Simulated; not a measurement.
**PIr₂: density, localisation and related maps**

```xyz
6
Lattice="0.0000 -2.7935 -2.7935 0.0000 2.7935 -2.7935 5.5871 0.0000 0.0000" Properties=species:S:1:pos:R:3 pbc="T T T"
P     2.8135    0.0000   -2.7935
P     0.0200    0.0000    0.0000
Ir    1.3968   -1.3968   -1.3968
Ir    4.1903    1.3968   -1.3968
Ir    4.1903   -1.3968   -1.3968
Ir    1.3968    1.3968   -1.3968
```

Space group I4mm; started from the PIr2 prototype; changed on purpose from its base cell (atom 1 (P) moved 0.02 A along x).

Level of theory: DFT PBE, spin-orbit coupling, plane waves, PAW.

In a PAW calculation such maps are meaningful between the atoms, not at the nuclei.

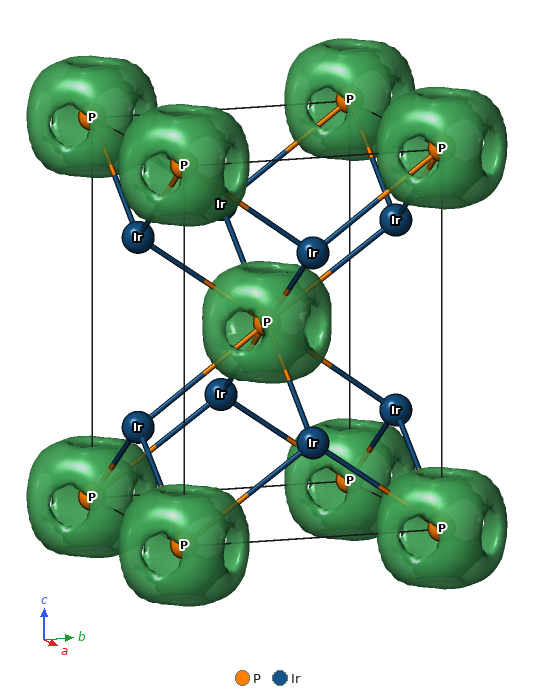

Figure 1. Isosurface of the electron localisation function at 0.65 (green), seen slightly off an axis. Only the valence region is drawn (cores and ρ < 0.01 e/Å³ removed). Sticks mark near contacts.

### Where are the electrons localised?

At this value the surface marks out two regions wrapped around P (the valence shell of each), counted in one cell of 6 atoms. Any copies at cell faces, edges or corners count once. Along the contacts the grid gives the following. P–Ir (2.41 Å): the ELF peaks at about 0.75 in the valence shell of P, 0.8 Å from its nucleus, and is about 0.45 at the midpoint.

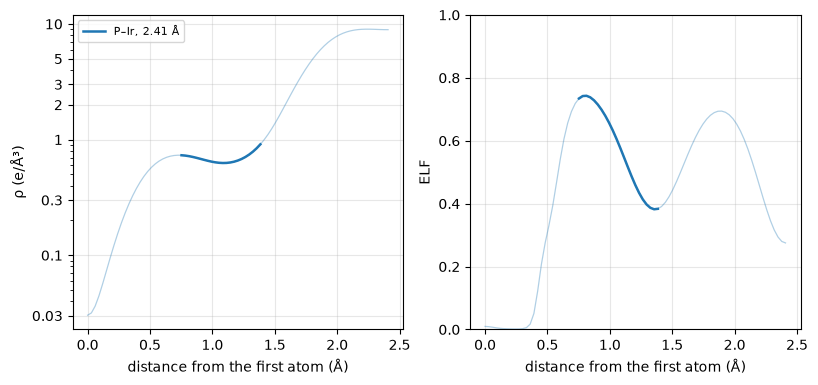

Figure 2. Valence pseudo-density and electron localisation function along straight lines between neighbouring atoms. Thin, pale parts lie inside the atomic spheres.

### What can be read from the curves?

P–Ir (2.41 Å): the density is about 0.66 e/Å³ at the midpoint; the ELF peaks at about 0.75 in the valence shell of P, 0.8 Å from its nucleus, and is about 0.45 at the midpoint.

### Metal or insulator at this level of theory?

It has no gap at the Fermi level at this level of theory.

Run time: the PBE single point with spin-orbit coupling behind this (3 atoms in its input) needed 20 s of wall time on 4 threads of Arm Neoverse V1, with a peak memory of 0.72 GiB. Command: `dft run input.yaml --threads 4 --pin off --max-ram 7168MiB --backend cpu --events-out ev --progress --plain --runs-dir out`. The host was shared, and the program was a development build.
